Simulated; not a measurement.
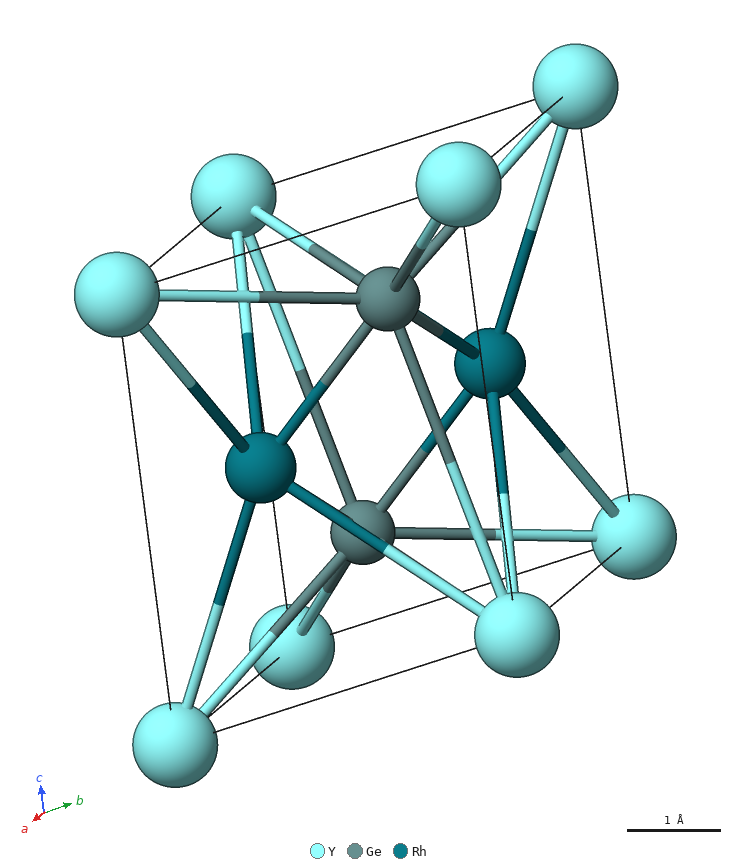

The figure gives a ball-and-stick picture of the atoms, viewed slightly off an axis. The wireframe shows the simulation cell.

```yaml
crystal:
  lattice:
    - [0.00000, 4.16847, 0.00000]
    - [4.16847, 0.00000, 0.00000]
    - [2.08424, 2.08424, -5.18494]
  atoms:
    - { symbol: Y, position: [0.00000, 0.00000, 0.00000] }
    - { symbol: Ge, position: [0.37800, 0.37800, 0.24400] }
    - { symbol: Ge, position: [0.62200, 0.62200, 0.75600] }
    - { symbol: Rh, position: [0.75000, 0.25000, 0.50000] }
    - { symbol: Rh, position: [0.25000, 0.75000, 0.50000] }
```

Run with an electronic-structure code, DFT, PAW plane waves, r2SCAN and these settings: 500 eV cutoff, k-points on a 9×9×9 grid, Fermi-Dirac smearing of 0.023 eV, no spin polarisation.

Q: Predict the Bader charges.

A: Y +1.79 e; Ge -0.20 e; Rh -0.69 e.

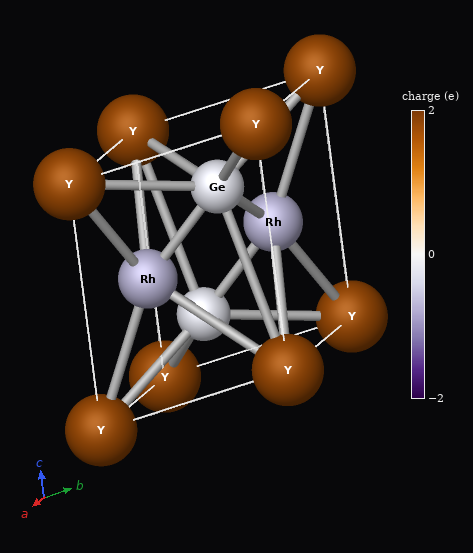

The atoms coloured by those charges.

The picture shows a structure as deposited in the Crystallography Open Database, scaled to 104.9 % of the listed volume; the geometry isn't optimised. It was run through an electronic-structure code as a DFT input.

At this level of theory the cell isn't at rest (stretched, at -5 GPa), so its distances can differ from those at equilibrium, the more so the softer the solid.

The run behind this (5 atoms in its input) needed 2 min of wall time on one thread (processor not recorded). The program was a development build.
